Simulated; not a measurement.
# SrHg: lattice vibrations and screening

The task, for SrHg: get the zone-centre modes.

Method: DFT PBEsol, scalar-relativistic, plane waves, PAW.

2 further runs of the same task are left out: 2 set aside as unsound or not needed.

## Step 1: The system as given

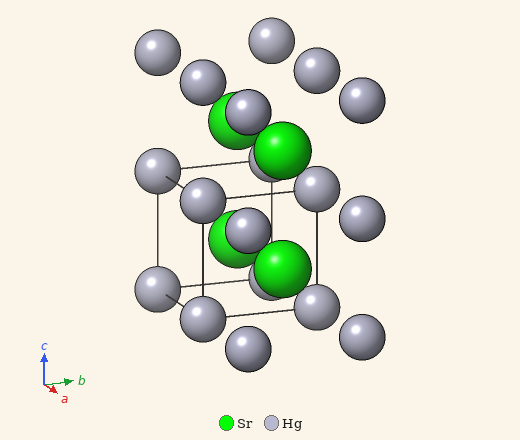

The starting structure, seen slightly off an axis (strontium green, mercury light grey). 2×1×2 cells are drawn. Atoms on the faces are drawn again on the opposite ones.

Coordinates:

```cif
data_structure
_symmetry_space_group_name_H-M 'Pm-3m'
_symmetry_Int_Tables_number 221
_cell_length_a 3.9243
_cell_length_b 3.9243
_cell_length_c 3.9243
_cell_angle_alpha 90.000
_cell_angle_beta 90.000
_cell_angle_gamma 90.000
_cell_volume 60.43
loop_
_atom_site_label
_atom_site_type_symbol
_atom_site_symmetry_multiplicity
_atom_site_Wyckoff_symbol
_atom_site_fract_x
_atom_site_fract_y
_atom_site_fract_z
_atom_site_occupancy
Sr1 Sr 1 b 0.50000 0.50000 0.50000 1
Hg1 Hg 1 a 0.00000 0.00000 0.00000 1
```

It is the result of an earlier relaxation at this level (volume 30.22 Å³/atom; gap on the mesh: none (metal)).

## Step 2: Zone-centre modes

File input.yaml:

```yaml
crystal:
  lattice:
    - [3.9242928648, 0.0, 0.0]
    - [0.0, 3.9242928648, 0.0]
    - [0.0, 0.0, 3.9242928648]
  atoms:
    - { symbol: Sr, position: [0.5, 0.5, 0.5] }
    - { symbol: Hg, position: [0.0, 0.0, 0.0] }
basis:
  ecutwfc: 420
kpoints:
  mp_grid: { grid: [10, 10, 10] }
hamiltonian:
  xc: pbesol
scf:
  occupations: { method: fermi_dirac, width: 0.15 }
output:
  eigenvalues: true
phonons:
  method: dfpt
  eigenvectors: true
```

Started as:

```console
dft run input.yaml --threads 1 --pin off --max-ram 2560MiB --backend cpu --events-out ev --progress --plain --runs-dir out
```

The log of the run:

```text
Warning: RAYON_NUM_THREADS=1 ignored (pool sized by the plan → 1); use --threads N
Engine: dft, x86_64-unknown-linux-gnu
Pseudopotentials: kind: paw
Pseudopotential: Sr, paw, valence charge 10, recommended cutoff 420 eV (normal), Sr.paw
Pseudopotential: Hg, paw, valence charge 20, recommended cutoff 420 eV (normal), Hg.paw
Functional definition: PBEsol
  exchange = pbesol_x
  correlation = pbesol_c
Crystal: 2 atoms, lattice volume = 60.434 Å³
Basis set: ecut = 420 eV, 1213 PW (Γ), exchange–correlation on 54×54×54 points (8 copies of the dense FFT grid, shifted against one another)
Bands: 19, of which v1, the nominal top of the filled ones, is band 15 counted from 1 (14 counted from 0)
Symmetry: 48 space group operations
k-points: 126 of 1000 (irreducible under 8 space group operations, time reversal used)
Non-local potential: Sr, projectors of the file, l = 0: 3, l = 1: 2, l = 2: 2
Non-local potential: Hg, projectors of the file, l = 0: 3, l = 1: 2, l = 2: 2, l = 3: 1
PAW form: soft (Blöchl's): semilocal exchange-correlation on the pseudo side does not see the compensation charge
PAW frozen core: Sr, regenerated for the run's functional, and the local potential with it (the file was generated under x = pbe(κ = 0.804, μ = 0.2195149727645171), c = pbe(β = 0.06672455060314922))
PAW frozen core: Hg, regenerated for the run's functional, and the local potential with it (the file was generated under x = pbe(κ = 0.804, μ = 0.2195149727645171), c = pbe(β = 0.06672455060314922))
PAW one-centre angular grid: Sr, 110 points (default); XC on 64 Gauss nodes
PAW one-centre angular grid: Hg, 590 points (default); XC on 64 Gauss nodes
Initial density: superposition of atomic densities (neutral atoms: chi_scale 0, normalization atom), corrected by the library's trained network
Initial wavefunctions: pseudopotential atomic-orbital guess
Functional: x = pbesol(κ = 0.804, μ = 0.12345679012345678), c = pbesol(β = 0.046)
SCF iter   1: F=—  HF=-17161.432446 eV  |F-HF|=—  |Δ(HF+E_count)|=         —  Δρ=1.95e-3  dr2=2.39e-3  ethr=1.77e-3  ⟨swp⟩=6.0  Hψ=12464  notcnv=0
preconditioner: auto → Kerker (q_TF=auto, 2.428 Å⁻¹)  [metal: Δε(μ)=0.071 eV  Ē_g=12.024 eV  σ=0.150 eV  W_gap=0.12  n_scr=18 (ndim 8)  ℏωp=21.4 eV  f_vac=0.000  D(μ)=1.19/eV (n_scr^D=6)]
SCF iter   2: F=—  HF=-17161.434399 eV  |F-HF|=—  |Δ(HF+E_count)|=   1.95e-3  Δρ=1.09e-3  dr2=8.07e-4  ethr=7.96e-6  ⟨swp⟩=3.3  Hψ=6104  notcnv=0
SCF iter   3: F=—  HF=-17161.434153 eV  |F-HF|=—  |Δ(HF+E_count)|=   2.46e-4  Δρ=3.71e-4  dr2=9.74e-5  ethr=2.69e-6  ⟨swp⟩=2.3  Hψ=3717  notcnv=0
SCF iter   4: F=—  HF=-17161.434136 eV  |F-HF|=—  |Δ(HF+E_count)|=   1.74e-5  Δρ=1.25e-4  dr2=1.78e-5  ethr=3.25e-7  ⟨swp⟩=2.1  Hψ=3880  notcnv=0
SCF iter   5: F=—  HF=-17161.434129 eV  |F-HF|=—  |Δ(HF+E_count)|=   6.59e-6  Δρ=7.01e-5  dr2=5.21e-6  ethr=5.92e-8  ⟨swp⟩=2.2  Hψ=3678  notcnv=0
SCF iter   6: F=—  HF=-17161.434131 eV  |F-HF|=—  |Δ(HF+E_count)|=   1.81e-6  Δρ=1.27e-5  dr2=2.82e-7  ethr=1.74e-8  ⟨swp⟩=2.0  Hψ=3234  notcnv=0
SCF iter   7: F=—  HF=-17161.434128 eV  |F-HF|=—  |Δ(HF+E_count)|=   3.24e-6  Δρ=8.01e-6  dr2=7.73e-8  ethr=9.41e-10  ⟨swp⟩=2.4  Hψ=3185  notcnv=0
SCF iter   8: F=—  HF=-17161.434128 eV  |F-HF|=—  |Δ(HF+E_count)|=   2.46e-8  Δρ=1.45e-6  dr2=3.60e-9  ethr=2.58e-10  ⟨swp⟩=2.0  Hψ=3297  notcnv=0
SCF iter   9: F=—  HF=-17161.434128 eV  |F-HF|=—  |Δ(HF+E_count)|=   1.33e-9  Δρ=3.71e-7  dr2=1.07e-10  ethr=1.20e-11  ⟨swp⟩=2.1  Hψ=3349  notcnv=0
SCF iter  10: F=-17161.434128 eV  HF=-17161.434128 eV  |F-HF|=0.00e0  |Δ(HF+E_count)|=  2.18e-11  Δρ=3.28e-8  dr2=4.42e-13  ethr=1.00e-12  ⟨swp⟩=5.3  Hψ=13140  notcnv=0
SCF 1 converged in 10 iterations: F = -17161.434128 eV  dr2 = 4.42e-13
DFPT response loops at Γ: preconditioner auto → Kerker (q_TF=auto, 2.428 Å⁻¹) (partly filled bands, converged f_vac=0.000); β = 1.00, the filter's whole step (`scf.mixing.beta` (0.50) is not read by the response loops under this deck's `scf.mixing.preconditioner`; to damp them name `kerker` or `kerker_dos`, under which they read `scf.mixing.beta`, and type it under 1.00, their step now; both keys bind the ground state too); Broyden in place of MSR1
SCF converged after 10 iterations
Free energy (F): -17161.434128 eV
Harris-Foulkes:  -17161.434128 eV  (|F-HF|=0.00e0)
Internal energy: -17161.342749 eV  (E = F + TS)
E sigma→0 (E₀):  -17161.388439 eV
Entropy (-TS):   -0.091379 eV (-45.689 meV/atom)
Fermi energy:    10.669462 eV
--- Per-component energies (eV) ---
  E_band       = -551.770523
  E_kinetic    = 849.221670
  E_local      = -3754.199001  (includes V_loc(G=0)·N_el)
  E_nonlocal   = 278.025240
  E_hartree    = 1492.014573
  E_xc         = -391.059795
  E_vxc        = -423.808301  (∫ρ·V_xc dr)
  E_paw        = -12444.524014  (= ΣΔE_a)
  E_vpaw       = -485.040178  (= ΣTr[D̂ρ^β])
  E_aug_tail   = 0.000893  (compensation charges beyond the density's cutoff)
  E_ewald      = -3191.285314
  E_core_change = 0.462999  (= ΣΔE_core)
  E_smearing   = -0.091379  (= −TS)
  E_closure    = 0.000000  (closes the sum)
  Σ components = -17161.434128   (vs F -17161.434128, Δ=0.00e0)
--- Band table (eV; the first three rows and the last of 126) ---
  k-point 0: bands = ["-104.6365", "-52.9972", "-52.9972", "-52.9972", "-24.9322", "-6.8814", "-6.8814", "-6.8814", "3.3121", "3.3121", "3.6717", "3.6717", "3.6717", "3.7750", "12.2938", "12.2938", "14.8737", "14.8737", "14.8737"]
  k-point 1: bands = ["-104.6365", "-52.9973", "-52.9972", "-52.9972", "-24.9307", "-6.9109", "-6.8795", "-6.8795", "3.3191", "3.3448", "3.6652", "3.6652", "3.6745", "3.8998", "12.0854", "12.2979", "14.4432", "14.4881", "14.4881"]
  k-point 2: bands = ["-104.6365", "-52.9975", "-52.9972", "-52.9972", "-24.9266", "-6.9869", "-6.8746", "-6.8746", "3.3374", "3.4244", "3.6485", "3.6485", "3.6819", "4.2705", "11.2015", "12.3088", "13.8782", "13.8782", "14.4239"]
  k-point 125: bands = ["-104.6364", "-52.9980", "-52.9980", "-52.9980", "-24.8857", "-7.0910", "-7.0910", "-7.0910", "3.4973", "3.4973", "3.4973", "3.9297", "3.9297", "8.2539", "9.7404", "9.7404", "9.7404", "16.1007", "16.1007"]
--- Phonons (Γ-DFPT): 2 representative perturbations + reference, on 126 of 1000 k-points (Σ response iterations 6) ---
  k mesh reduced under 8 symmetry operations, with k and −k counted as one. Each operation leaves every solved perturbation unchanged. A smaller set is not used because it would not reduce the number of displacements times k-points to solve
  ASR residual: 2.188e-4 → 0.000e0 eV/Å²; symmetrization residual: 2.404e-5 eV/Å²
  ASR residual per site (eV/Å²): 2.19e-4 6.59e-5
  Γ frequencies (cm⁻¹): 0.00 0.00 0.00 89.64 89.64 89.64
  non-analytic LO–TO correction: not included (Born effective charges unavailable; polar crystals: no LO–TO splitting at Γ)
```

Run time: 18 s. Hardware: 1 thread of AMD EPYC 9R45 (Zen 5), shared host; peak memory 0.76 GiB.

The optical modes at Γ, the three translations left out (i: imaginary):

| cm⁻¹ | modes |
| --- | --- |
| 90 | 3 |

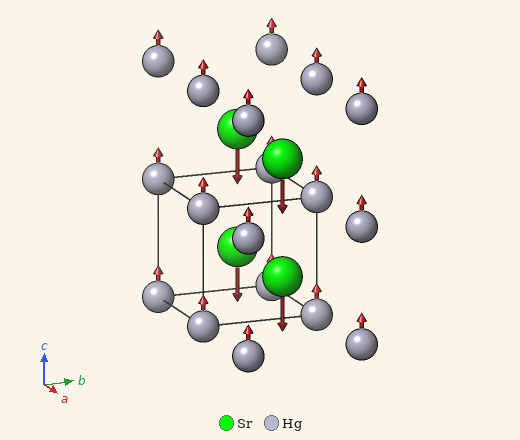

Displacements in the lowest optical mode (90 cm⁻¹), as red arrows in proportion to each atom's move. It is one member of a degenerate level, so its direction within the level is arbitrary.

## Step 3: What came out

| quantity | value |
| --- | --- |
| optical modes at Γ | 90 cm⁻¹ |

In words: All optical modes at Γ are real, so no distortion that keeps the cell lowers the energy to second order; that says nothing of other wave vectors. Spin-orbit coupling is left out for Hg. For a metal these values are sensitive to the k mesh.
